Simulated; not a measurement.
# Geometry relaxation, with input and output: Sn$_{4}$HO (part 3 of 3)

Continued. System: Sn$_{4}$HO (slab, 6 atoms in the cell). Method: DFT PBEsol, scalar-relativistic, plane waves, PAW, no spin polarisation; cutoff 420 eV, 9×9×1 k-mesh, Gaussian smearing of 0.1 eV. The structure derives from an entry of the Crystallography Open Database. The input holds or restrains some coordinates. It belongs to a series of runs on one base structure; here: OH put at a top Sn site.

Geometry of the input (Å; fractional positions):
```
3.4135  0.0000  0.0000
0.3483  3.3957  0.0000
0.0000  0.0000  26.7417
Sn 0.5000  0.5000  0.3179
Sn 0.0000  0.0000  0.4034
Sn 0.5000  0.5000  0.4943
Sn 0.0000  0.0000  0.5748
O  0.0000  0.0000  0.6519
H  0.1024  0.0474  0.6848
```

## Output, continued
```
--- Per-component energies (eV) ---
  E_band       = -927.580851
  E_kinetic    = 930.854375
  E_local      = -54154.057857  (includes V_loc(G=0)·N_el)
  E_nonlocal   = -73.213683
  E_hartree    = 27153.397859
  E_xc         = -1597.520577
  E_vxc        = -490.269134  (∫ρ·V_xc dr)
  E_paw        = -16407.132379  (= ΣΔE_a)
  E_vpaw       = -1445.118634  (= ΣTr[D̂ρ^β])
  E_aug_tail   = 0.001243  (compensation charges beyond the density's cutoff)
  E_efield     = 0.002400  (sawtooth field / dipole correction)
  E_vefield    = -2.562398  (∫n·V_field dr)
  E_ewald      = 19772.049021
  E_core_change = 1.174647  (= ΣΔE_core)
  E_smearing   = -0.005787  (= −TS)
  E_closure    = -0.000000  (closes the sum)
  Σ components = -24374.450738   (vs F -24374.450738, Δ=0.00e0)
--- Forces (eV/Å), atoms counted from 1 ---
  atom   1  Sn     0.00180195     0.00177887     0.24223340
  atom   2  Sn    -0.00206409    -0.00318186    -0.25170882
  atom   3  Sn     0.00340155    -0.00343090     0.00034779
  atom   4  Sn     0.00745323     0.00758895     0.00186244
  atom   5  O     -0.01564461    -0.00784692     0.00483144
  atom   6  H      0.00511610     0.00506530     0.00248456
  max |Σ_I F_I| component: 6.41e-5 eV/Å
--- Band table (eV; the first three rows and the last of 41) ---
  k-point 0: bands = ["-20.7410", "-20.6426", "-20.5974", "-20.5857", "-20.5763", "-20.5398", "-20.5371", "-20.5240", "-20.5070", "-20.5049", "-20.5019", "-20.4733", "-20.4506", "-20.4143", "-20.3865", "-20.3755", "-20.3664", "-20.3462", "-20.3301", "-20.2976", "-17.9071", "-9.8111", "-8.9356", "-7.2604", "-5.7289", "-4.1513", "-2.2494", "-1.1134", "-0.4758", "2.1378", "2.9611", "3.6222", "4.0124", "4.2005", "4.5677", "5.0438", "5.8117", "6.0299"]
  k-point 1: bands = ["-20.7369", "-20.6320", "-20.5935", "-20.5845", "-20.5666", "-20.5438", "-20.5329", "-20.5144", "-20.5114", "-20.5041", "-20.4935", "-20.4737", "-20.4522", "-20.4141", "-20.3901", "-20.3782", "-20.3696", "-20.3485", "-20.3329", "-20.3019", "-17.8928", "-9.6456", "-8.7759", "-7.1366", "-5.6500", "-4.1186", "-2.2099", "-1.2198", "-0.4127", "1.4816", "2.2777", "2.7830", "3.4850", "4.2809", "4.4534", "4.6874", "5.3367", "6.0322"]
  k-point 2: bands = ["-20.7272", "-20.6153", "-20.5861", "-20.5725", "-20.5511", "-20.5500", "-20.5294", "-20.5172", "-20.4976", "-20.4873", "-20.4834", "-20.4714", "-20.4553", "-20.4052", "-20.3979", "-20.3882", "-20.3754", "-20.3524", "-20.3425", "-20.3092", "-17.8562", "-9.1503", "-8.3039", "-6.7989", "-5.4374", "-4.0595", "-2.1713", "-1.4617", "-0.7903", "-0.1505", "0.6888", "1.9624", "3.1492", "3.8909", "4.1674", "4.7737", "5.1605", "5.8798"]
  k-point 40: bands = ["-20.7066", "-20.5979", "-20.5942", "-20.5652", "-20.5521", "-20.5270", "-20.5223", "-20.5168", "-20.4963", "-20.4830", "-20.4589", "-20.4447", "-20.4286", "-20.4088", "-20.3935", "-20.3875", "-20.3665", "-20.3619", "-20.3500", "-20.3147", "-17.7640", "-7.0013", "-6.5948", "-6.0396", "-5.6741", "-4.7414", "-3.0878", "-2.5405", "-1.7327", "-1.4327", "-0.5766", "0.4809", "2.1343", "3.2801", "3.5666", "4.0157", "5.0345", "5.6940"]
--- Relaxed structure (8 steps of the walk, 8 accepted, 0 SCFs on fresh bases) ---
  F+E_penalty+E_count = -24374.45073787 eV   max|allowed force component| = 1.564e-2 eV/Å
  atoms:
    - { symbol: Sn, position: [0.4999999999999999, 0.49999999999999994, 0.3178552083999999] }
    - { symbol: Sn, position: [0.0, 0.0, 0.4033861282999999] }
    - { symbol: Sn, position: [0.4839910749648758, 0.4788850363963516, 0.49508979053288565] }
    - { symbol: Sn, position: [0.0012138700142857689, -0.0039626617953034465, 0.5810507097711487] }
    - { symbol: O, position: [-0.02036956854374073, -0.008482241215656487, 0.6558806213478765] }
    - { symbol: H, position: [0.17418775214216065, 0.14753421671029002, 0.670915824880961] }
```

## Trajectory as extended XYZ (Å, eV, eV/Å), 8 frames, from step=1 to step=8
```
6
Lattice="3.4135 0.0000 0.0000 0.3483 3.3957 0.0000 0.0000 0.0000 26.7417" Properties=species:S:1:pos:R:3:forces:R:3 step=1 energy=-24373.96048
Sn    1.8809    1.6978    8.5000    0.0009   0.0010   0.2021
Sn    0.0000    0.0000   10.7872    0.0224   0.0031  -0.2725
Sn    1.8809    1.6978   13.2194   -0.0599  -0.0231  -0.3279
Sn    0.0000    0.0000   15.3723    0.2693   0.1157   2.1500
O     0.0000    0.0000   17.4323   -0.7938  -0.3426  -1.4501
H     0.3662    0.1610   18.3123    0.5611   0.2459  -0.3018
6
Lattice="3.4135 0.0000 0.0000 0.3483 3.3957 0.0000 0.0000 0.0000 26.7417" Properties=species:S:1:pos:R:3:forces:R:3 step=2 energy=-24374.23113
Sn    1.8809    1.6978    8.5000    0.0002   0.0018   0.2148
Sn    0.0000    0.0000   10.7872    0.0169   0.0038  -0.2283
Sn    1.8340    1.6791   13.2087   -0.0575  -0.0255   0.0208
Sn   -0.0387   -0.0144   15.5610    0.2672   0.1112  -0.4131
O    -0.0477   -0.0145   17.5102    0.0868   0.0493   1.8126
H     0.5299    0.2311   18.2860   -0.3136  -0.1405  -1.4066
6
Lattice="3.4135 0.0000 0.0000 0.3483 3.3957 0.0000 0.0000 0.0000 26.7417" Properties=species:S:1:pos:R:3:forces:R:3 step=3 energy=-24374.34312
Sn    1.8809    1.6978    8.5000    0.0004   0.0005   0.2258
Sn    0.0000    0.0000   10.7872    0.0036   0.0036  -0.2067
Sn    1.7891    1.6606   13.2242   -0.0370  -0.0213   0.0715
Sn   -0.0678   -0.0227   15.6196    0.1958   0.0726  -0.8663
O    -0.0886   -0.0219   17.5682    0.8977   0.3737   2.0981
H     0.6723    0.2795   18.1691   -1.0610  -0.4293  -1.3229
6
Lattice="3.4135 0.0000 0.0000 0.3483 3.3957 0.0000 0.0000 0.0000 26.7417" Properties=species:S:1:pos:R:3:forces:R:3 step=4 energy=-24374.41161
Sn    1.8809    1.6978    8.5000    0.0011   0.0000   0.2412
Sn    0.0000    0.0000   10.7872   -0.0054   0.0031  -0.2209
Sn    1.7653    1.6516   13.2349   -0.0208  -0.0136   0.0768
Sn   -0.0741   -0.0153   15.6076    0.0892   0.0143  -0.4948
O    -0.0865    0.0017   17.5862    1.1485   0.3657   1.0607
H     0.7900    0.2743   18.0167   -1.2127  -0.3692  -0.6620
6
Lattice="3.4135 0.0000 0.0000 0.3483 3.3957 0.0000 0.0000 0.0000 26.7417" Properties=species:S:1:pos:R:3:forces:R:3 step=5 energy=-24374.42533
Sn    1.8809    1.6978    8.5000    0.0015   0.0018   0.2477
Sn    0.0000    0.0000   10.7872   -0.0020  -0.0055  -0.2233
Sn    1.7764    1.5996   13.2717    0.0130   0.0100  -0.0601
Sn    0.0079   -0.0036   15.5534    0.0044  -0.0050   0.0689
O    -0.0502   -0.0263   17.5533   -1.2016  -0.7554  -0.6651
H     0.6697    0.4275   17.9717    1.1856   0.7531   0.6336
6
Lattice="3.4135 0.0000 0.0000 0.3483 3.3957 0.0000 0.0000 0.0000 26.7417" Properties=species:S:1:pos:R:3:forces:R:3 step=6 energy=-24374.45028
Sn    1.8809    1.6978    8.5000    0.0017   0.0021   0.2463
Sn    0.0000    0.0000   10.7872   -0.0046  -0.0051  -0.2376
Sn    1.7927    1.6076   13.2499    0.0142  -0.0059   0.0050
Sn    0.0022   -0.0231   15.5588   -0.0144   0.0038  -0.0296
O    -0.0655   -0.0361   17.5606    0.0609   0.0462   0.0194
H     0.6571    0.4996   17.9517   -0.0583  -0.0419  -0.0036
6
Lattice="3.4135 0.0000 0.0000 0.3483 3.3957 0.0000 0.0000 0.0000 26.7417" Properties=species:S:1:pos:R:3:forces:R:3 step=7 energy=-24374.45028
Sn    1.8809    1.6978    8.5000    0.0018   0.0021   0.2463
Sn    0.0000    0.0000   10.7872   -0.0046  -0.0051  -0.2375
Sn    1.7927    1.6076   13.2499    0.0142  -0.0059   0.0050
Sn    0.0022   -0.0231   15.5588   -0.0144   0.0037  -0.0288
O    -0.0655   -0.0361   17.5606    0.0615   0.0466   0.0188
H     0.6571    0.4996   17.9517   -0.0584  -0.0414  -0.0038
6
Lattice="3.4135 0.0000 0.0000 0.3483 3.3957 0.0000 0.0000 0.0000 26.7417" Properties=species:S:1:pos:R:3:forces:R:3 step=8 energy=-24374.45074
Sn    1.8809    1.6978    8.5000    0.0018   0.0018   0.2422
Sn    0.0000    0.0000   10.7872   -0.0021  -0.0032  -0.2517
Sn    1.8189    1.6261   13.2396    0.0034  -0.0034   0.0003
Sn    0.0028   -0.0135   15.5383    0.0075   0.0076   0.0019
O    -0.0725   -0.0288   17.5394   -0.0156  -0.0078   0.0048
H     0.6460    0.5010   17.9415    0.0051   0.0051   0.0025
```

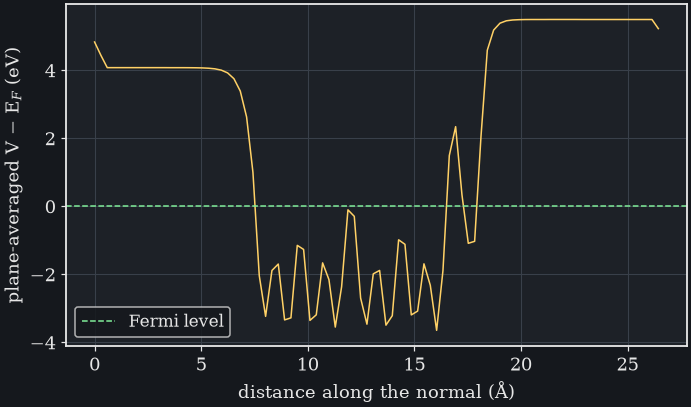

Plane average of the electrostatic potential energy of an electron across the cell, from the Fermi level. The vacuum level lies 5.49 eV above the Fermi level on the upper side and 4.07 eV on the lower.

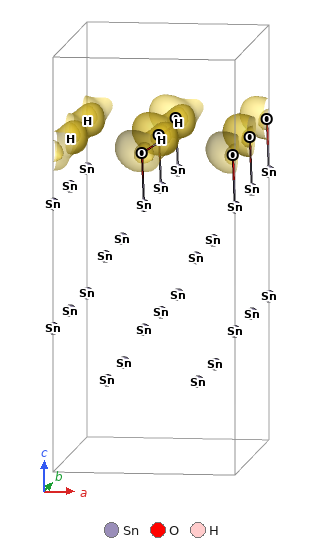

Isosurface of the ELF at 0.7 (yellow), seen slightly off an axis. Core shells and regions of very low density are left out. Sticks mark near contacts. Values along some short contacts: O–H (0.98 Å): the ELF climbs to about 1 towards the hydrogen, as it does in any bond to H; a covalent bond by its length. Sn–O (2.00 Å): the ELF is about 0.25 at the midpoint (no shared pair; the contact is polar). In a PAW calculation such maps are meaningful between the atoms, not at the nuclei.

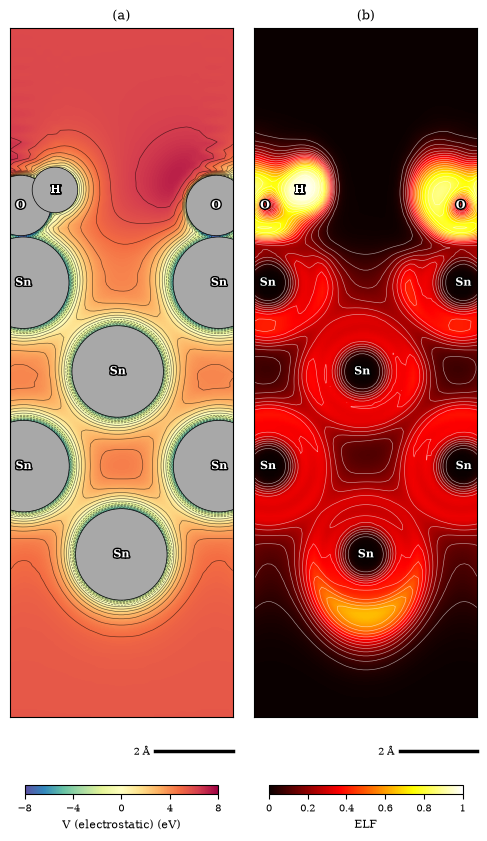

(a) electrostatic potential energy of an electron; (b) electron localisation function on the (11̄0) plane of the calculation cell, a cut from vacuum to vacuum. Grey discs, where drawn, cover atomic cores. The section cuts through Sn, O and H sites. Sn–O (2.00 Å): the ELF is about 0.25 at the midpoint (no shared pair; the contact is polar).

## Results in brief

- outcome: converged under the restraints of the input
- electrons treated: 63
- free energy: −24374.4507 eV
- work function, top face: 5.49 eV
- work function, bottom face: 4.07 eV
- Fermi energy: 0.946 eV
- gap on the k-point mesh: none (metallic)
- final volume: 309.97 Å³
- work function (upper face): 5.49 eV
- largest force (length of the vector) at the end, held atoms and coordinates included: 0.252 eV/Å
- wall time: 3 min (CPU time 6 min)
- peak memory: 0.71 GiB

## Notes

Warnings of the run: the exchange-correlation potential is rough where the density is thin. The cell holds an odd number of electrons but the run has no spin polarisation.

Hardware used: 2 threads of Arm Neoverse V2. The host was shared with other jobs. The program was a development build.
